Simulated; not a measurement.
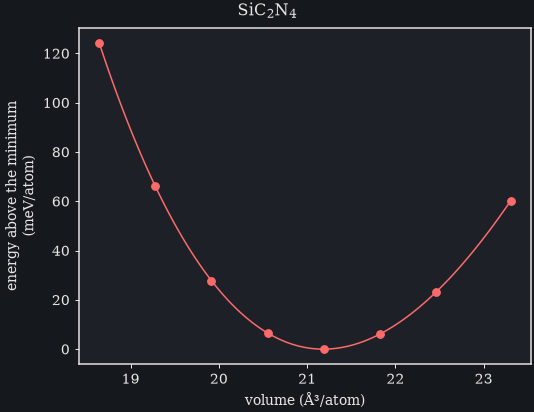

Energy above the minimum against volume for SiC₂N₄, space group Pn-3m (No. 224).

A third-order Birch–Murnaghan fit gives V0 = 21.18 Å³/atom, B0 = 106 GPa and B′ = 3.9. The energy above the minimum is 124.2 meV/atom at volume 18.644 Å³/atom and 60.2 meV/atom at 23.305 Å³/atom; the lowest computed point is at volume 21.187 Å³/atom (0.0 meV/atom), and no other minimum shows.

Computed with an electronic-structure code: third-order Birch-Murnaghan fit to density functional energies at scaled volumes of the given relaxed cell, shape and atoms relaxed at each volume (as far as symmetry leaves them free); energies count from the fitted minimum; plane waves with PAW datasets, Γ-centred k mesh. Level: PBEsol, no spin polarisation.

- wave cutoff: 420 eV
- k mesh: 4×4×4
- occupations: Gaussian
- smearing width: 0.02 eV

Starting cell:
```
Si C N
1.0
     6.66904    0.00000    0.00000
     0.00000    6.66904    0.00000
     0.00000    0.00000    6.66904
Si C N
2 4 8
Direct
  0.50000 0.50000 0.50000
  0.00000 0.00000 0.00000
  0.75000 0.25000 0.25000
  0.25000 0.25000 0.75000
  0.75000 0.75000 0.75000
  0.25000 0.75000 0.25000
  0.14552 0.85448 0.14552
  0.64552 0.64552 0.64552
  0.85448 0.85448 0.85448
  0.35448 0.64552 0.35448
  0.35448 0.35448 0.64552
  0.64552 0.35448 0.35448
  0.14552 0.14552 0.85448
  0.85448 0.14552 0.14552
```

Wall-clock times with 14 atoms in the input, where recorded: PBEsol relaxation (7 runs), 4.5 to 6.2 s each; PBEsol cell relaxation, 8.4 s. They ran on 4 threads of Intel Xeon 6975P-C (Granite Rapids). Launch command: `dft run input.yaml --threads 4 --pin off --max-ram 10240MiB --backend cpu --events-out ev --progress --plain --runs-dir out`. This isn't a like-for-like benchmark. The hosts were shared with other jobs. The program was a development build.
